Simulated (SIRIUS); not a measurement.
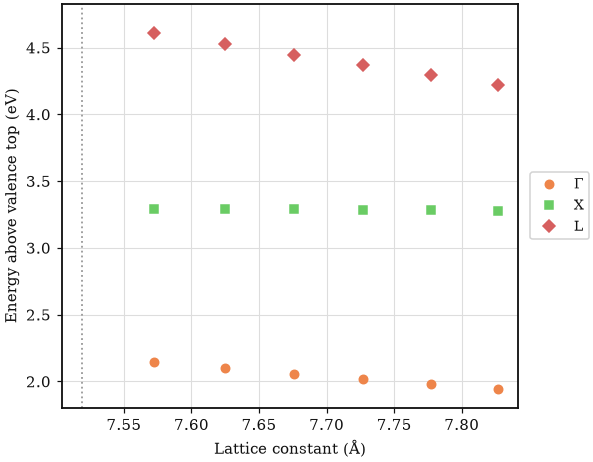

Lowest conduction level at each named k point, counted from the valence-band top at X. One run is left out (dotted line).

System: antifluorite-type K2Se, space group Fm-3m (No. 225), 3 atoms in the primitive cell. The cell is scaled uniformly. SIRIUS 7.12.0; PBEsol, all-electron FP-LAPW, no spin polarisation, no spin-orbit coupling, 6×6×6 k mesh, Fermi-Dirac smearing of 0.05 eV.

```
       cell  Γ (eV)  X (eV)  L (eV)
a = 7.572 Å    2.14    3.29    4.61
a = 7.624 Å    2.10    3.29    4.52
a = 7.676 Å    2.06    3.29    4.44
a = 7.727 Å    2.02    3.29    4.37
a = 7.777 Å    1.98    3.28    4.29
a = 7.827 Å    1.94    3.27    4.22
```

Fill in the row for a = 7.519 Å.

Fits through the other points against the logarithm of the volume give 2.18 eV at Γ, 3.30 eV at X and 4.69 eV at L (straight lines). The run itself gives 2.19, 3.29 and 4.69 eV, within 0.01 eV of the estimates.

Which of these conduction levels is lowest, and does that change?

The lowest is the one at Γ, over the whole range, so among these points the gap stays indirect.

Spin-orbit coupling is left out, which matters for Se. LDA, GGA and most meta-GGA functionals understate gaps.

Wall time of the runs with 3 atoms in the input: PBEsol equation of state (6 runs), 94 s to 1.7 min each; PBEsol single point, 1.8 min. They ran on one thread of Arm Neoverse V2. The times give a sense of scale, and aren't a controlled comparison. The hosts were shared with other jobs.
